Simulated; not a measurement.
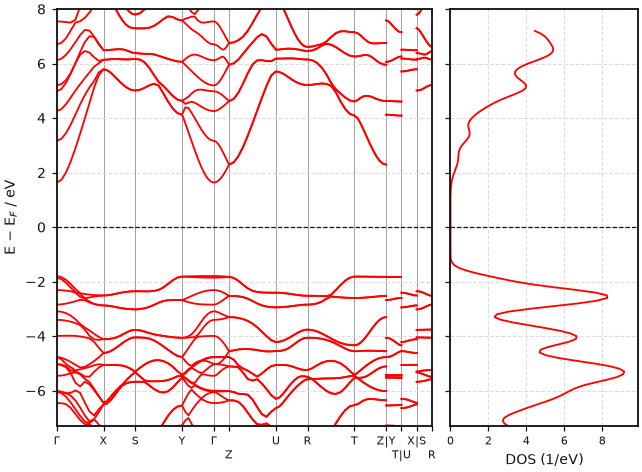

Band structure and density of states. Energies are counted from the Fermi level. The DOS curve is built from the levels of the k mesh with Gaussians 0.55 eV wide, which also blur the band edges; ripples of that width can come from the mesh.

Question: Which Bravais lattice do the labels of the path belong to?

Answer: A primitive orthorhombic lattice: the path Γ–X–S–Y–Γ–Z–U–R–T–Z|Y–T|U–X|S–R runs through the special points of its Brillouin zone.

Input of the run:

```yaml
crystal:
  lattice:
    - [4.613777, 0.0, 0.0]
    - [0.0, 9.563279, 0.0]
    - [0.0, 0.0, 3.119862]
  atoms:
    - { symbol: Al, position: [0.982975, 0.824573, 0.0] }
    - { symbol: Al, position: [0.017025, 0.175427, 0.0] }
    - { symbol: Al, position: [0.482975, 0.675427, 0.5] }
    - { symbol: Al, position: [0.517025, 0.324573, 0.5] }
    - { symbol: O, position: [0.5, 0.5, 0.5] }
    - { symbol: O, position: [0.123635, 0.75305, 0.5] }
    - { symbol: O, position: [0.376365, 0.25305, 0.0] }
    - { symbol: O, position: [0.623635, 0.74695, 0.0] }
    - { symbol: O, position: [0.0, 0.0, 0.0] }
    - { symbol: O, position: [0.876365, 0.24695, 0.5] }
hamiltonian:
  xc: pbesol
  pseudopotentials: { kind: paw }
kpoints:
  mp_grid: { grid: [6, 3, 9] }
  band_path:
    path:
      - [[0.0, 0.0, 0.0], [0.0, 0.0, 0.5], [0.5, 0.0, 0.5], [0.5, 0.0, 0.0], [0.0, 0.0, 0.0], [0.0, 0.5, 0.0], [0.0, 0.5, 0.5], [0.5, 0.5, 0.5], [0.5, 0.5, 0.0], [0.0, 0.5, 0.0]]
      - [[0.5, 0.0, 0.0], [0.5, 0.5, 0.0]]
      - [[0.0, 0.5, 0.5], [0.0, 0.0, 0.5]]
      - [[0.5, 0.0, 0.5], [0.5, 0.5, 0.5]]
    npoints: 10
scf:
  occupations: { method: fermi_dirac, width: 0.05 }
  n_extra_bands: 25
output:
  forces: true
  stress: true
  eigenvalues: true
  fatbands: false
```

System: Al₂O₃, space group Pnnm (No. 58), 10 atoms in the cell.

PBEsol, built-in PAW, no spin polarisation, no spin-orbit coupling, 6×3×9 k mesh, 420 eV cutoff.

Question: Is there a gap? Give its size, its kind and where the band edges lie.

Answer: The material is gapped. The gap along this path is 3.43 eV and direct: both edges lie at Γ. At Y the top valence band lies only 0.02 eV lower.

Question: How much do the top valence band and the lowest conduction band disperse along the path?

Answer: The top valence band spans 0.7 eV and the lowest conduction band 4.2 eV.

The PAW data sets were made with another functional. LDA, GGA and most meta-GGA functionals understate gaps. The usual form of Al2O3 is corundum. In reduced coordinates of the cell that was run, X is (0, 0, 0.5), S is (0.5, 0, 0.5), Y is (0.5, 0, 0), Z is (0, 0.5, 0), U is (0, 0.5, 0.5), R is (0.5, 0.5, 0.5) and T is (0.5, 0.5, 0).

Time and hardware: a run of the PBEsol band structure behind this (10 atoms in its input) took 9.2 s (wall time) on 4 threads of Arm Neoverse V2, with a peak memory of 0.65 GiB. Command: `dft run input.yaml --threads 4 --pin off --max-ram 11264MiB --backend cpu --events-out ev --progress --plain --runs-dir out`. The host was shared with other jobs. The program was a development build.
